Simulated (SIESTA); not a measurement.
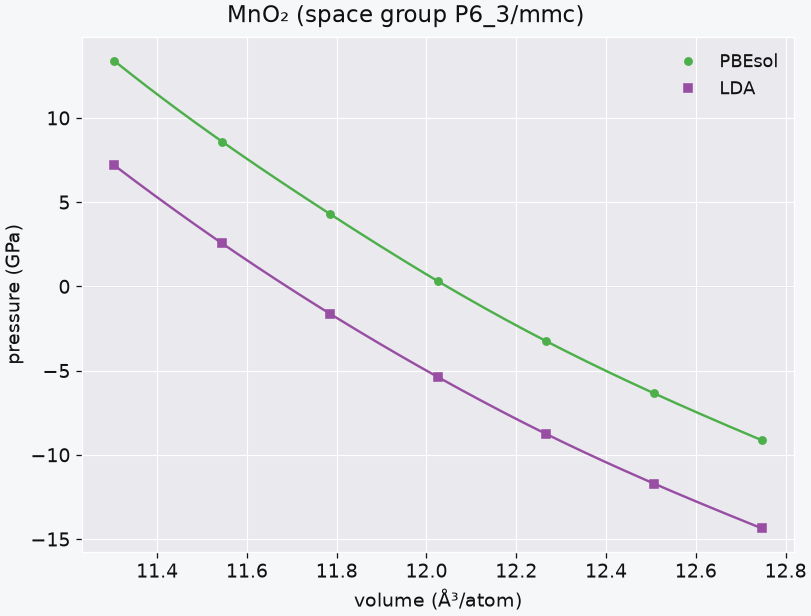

The picture above shows the pressure against volume, with one curve for each functional, for MnO₂ (space group P6_3/mmc).

Method: DFT in numerical atomic orbitals with pseudopotentials, collinear spins; energies at scaled volumes of the given cell, shape and fractions fixed, counted from the fit's minimum, third-order Birch-Murnaghan fit (SIESTA 5.4.2). All runs: collinear spin.

```tsv
setting	value
occupations	Fermi–Dirac
smearing width	0.05 eV
potentials	PseudoDojo 0.4 standard, converted to PSML, two zetas on semicore shells
```

Settings that differ: PBEsol: k mesh 11×11×3; LDA: k mesh 8×8×2.

**Order the curves by fitted equilibrium volume, smallest first.**

LDA 11.687, PBEsol 12.046 Å³/atom.

**Order the curves by fitted bulk modulus, smallest first.**

PBEsol 184.1, LDA 201.3 GPa.

**For PBEsol: what does the pressure do across the range?**

It falls from 13.40 GPa at volume 11.30 Å³/atom to −9.13 GPa at 12.75 Å³/atom, and changes sign near 12.05 Å³/atom.

**For LDA: how does the pressure vary with volume?**

It falls from 7.20 GPa at volume 11.30 Å³/atom to −14.36 GPa at 12.75 Å³/atom, and changes sign near 11.69 Å³/atom.

Note: mulliken charges mean little with such far-reaching orbitals; short basis over semicore shells; the atomic fractions, and in a volume scan the shape, are frozen while scaling, which makes layered, chain and framework solids too stiff.

Wall-clock times with 6 atoms in the input: PBEsol single point (7 runs), 2.5 to 3 min each; LDA single point (7 runs), 2.5 to 3.7 min each; PBEsol equation of state, 19 min; LDA equation of state, 22 min. They ran on one thread of AMD EPYC 7R43 (Zen 3) or Arm Neoverse V1. This isn't a like-for-like benchmark. The hosts were shared with other jobs, which can slow a run.
